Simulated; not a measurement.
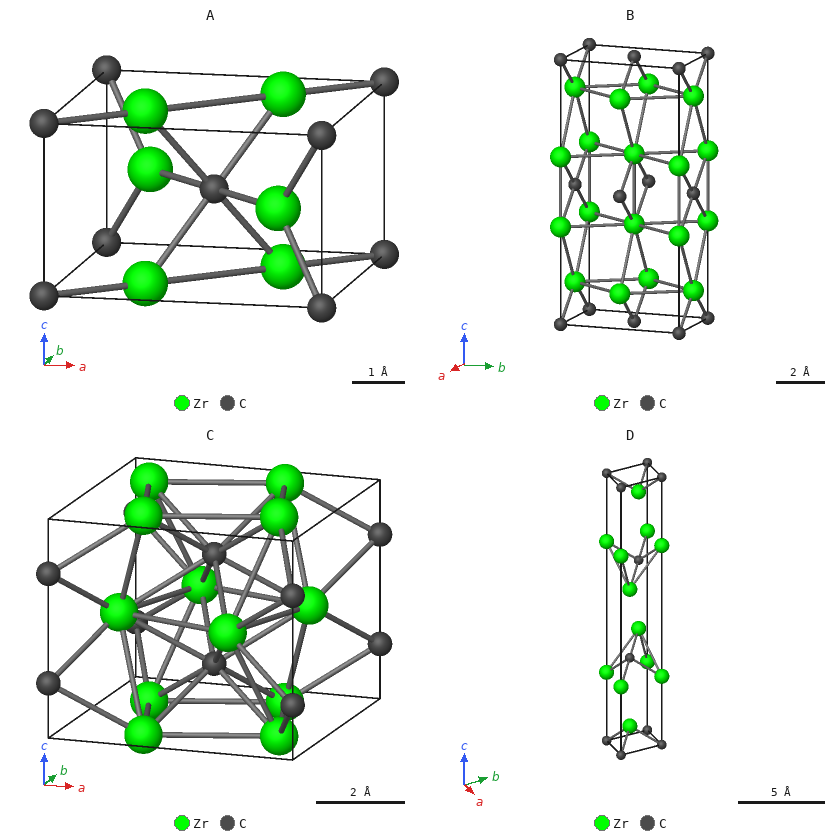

Four structures of Zr2C, each relaxed to rest (conventional cells in solid outline, small ones repeated, each panel with its own scale). Method: DFT PBE, scalar-relativistic, plane waves, PAW, without spin polarisation.

Name the structure in each panel.

Answer. A: 6 atoms a cell on a primitive tetragonal lattice, P4_2/mnm; B: 12 atoms a cell on a face-centred orthorhombic lattice, Fmmm; C: 12 atoms a cell on a body-centred tetragonal lattice, I4/mcm; D: 9 atoms a cell on a rhombohedral (trigonal R) lattice, R-3m.

Which of these is lowest in energy, and how far above it do the others lie?

Answer. D, then A (+49 meV/atom), C (+444 meV/atom) and B (+565 meV/atom), energies at zero smearing.

Collect the results in a table.

Answer.
| panel | structure | E − E(lowest) (meV/atom) | volume (Å³/atom) | gap (eV) |
| --- | --- | --- | --- | --- |
| D | R-3m | 0 | 17.3 | metal |
| A | P4_2/mnm | 49 | 17.2 | metal |
| C | I4/mcm | 444 | 15.2 | metal |
| B | Fmmm | 565 | 17.0 | metal |

Some of these may be structure types tried for this composition rather than known phases, and the most stable form need not be among them. Gaps are taken on the k-mesh, the band path or extra points of each run.

Wall times: PBE single point (3 atoms), 51 s; PBE cell relaxation (3 runs, 3 to 6 atoms), 44 s to 3.8 min each. They ran on one thread of Arm Neoverse V1 or Intel Xeon 6975P-C (Granite Rapids). Each time covers all that its run computed. The hosts were shared, and the program was a development build.
